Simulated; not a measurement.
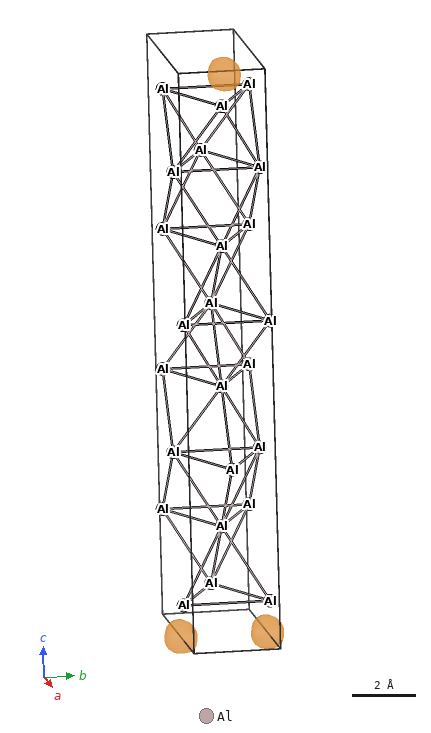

Figure 1: Al. Isosurface of the electron localisation function at 0.75 (orange), seen slightly off an axis. Core shells and regions of very low density are left out. Sticks mark near contacts.

Space group Cm; a cell that goes back to a database of computed crystals (as listed there, or changed since), not necessarily the ambient phase; not relaxed (largest force 1.2 eV/Å).

Computed with DFT r2SCAN, scalar-relativistic, plane waves, PAW.

In a PAW calculation such maps are meaningful between the atoms, not at the nuclei.

Question: Where are the electrons localised?

Answer: The surface consists of two regions between bonded Al–Al atoms, counted in one cell of 16 atoms. Regions shared between cells count once. Profiles from the grid: Al–Al (2.45 Å): the ELF peaks at about 0.85 between the atoms. Al–Al (2.82 Å): the ELF peaks at about 0.60 between the atoms.

Timing: the r2SCAN single point behind this (8 atoms in its input) took 69 s (wall time) on 2 threads of Intel Xeon Platinum 8259CL (Skylake/Cascade Lake), with a peak memory of 1.3 GiB. The host was shared with other jobs. The program was a development build.
